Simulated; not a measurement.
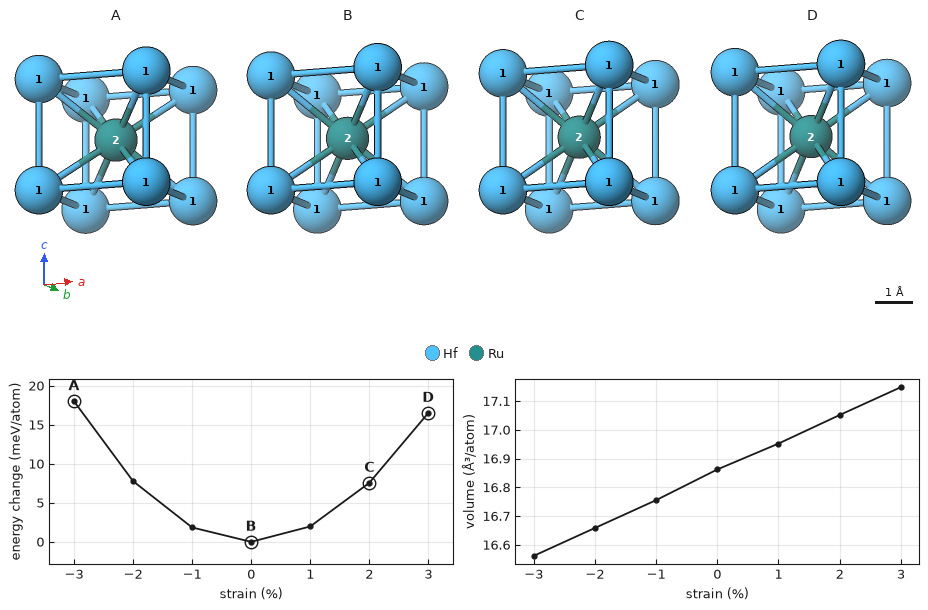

Members of a series of calculations on a crystal of HfRu (set up in Pm-3m), marked on the first curve. Style: ball-and-stick. Shown: the cell of the calculation, from a free direction.

Method: DFT r2SCAN, scalar-relativistic, plane waves, PAW. Settings: plane-wave cutoff 500 eV; k-point mesh 16 × 16 × 16; occupations gaussian; smearing width 0.1 eV; no spin polarisation.

Which kind of strain is it, and how does the structure respond?

Answer. Uniaxial strain along c; a, b and atoms relaxed. A (strain −3.0 %): energy change 18.0 meV/atom, volume 16.56 Å³ per atom. B (strain 0.0 %): energy change 0.0 meV/atom, volume 16.86 Å³ per atom. C (strain 2.0 %): energy change 7.6 meV/atom, volume 17.05 Å³ per atom. D (strain 3.0 %): energy change 16.5 meV/atom, volume 17.15 Å³ per atom. The rest compares A with D. The drawn cell changes as follows: a = b 3.251 → 3.210 Å (−1.3 %), c 3.134 → 3.328 Å (+6.2 %); the volume changes by +3.5 %. Some distances before and after: Hf–Hf 3.134 → 3.328 Å, Ru–Ru 3.134 → 3.328 Å, Hf–Hf 3.251 → 3.210 Å.

Wall times with 2 atoms in the input, where recorded: r2SCAN single point, 14 s; r2SCAN cell relaxation (6 runs), 2.3 to 2.8 min each. They ran on one thread of Arm Neoverse V2. The times give a sense of scale, and aren't a controlled comparison. The hosts were shared with other jobs. The program was a development build.
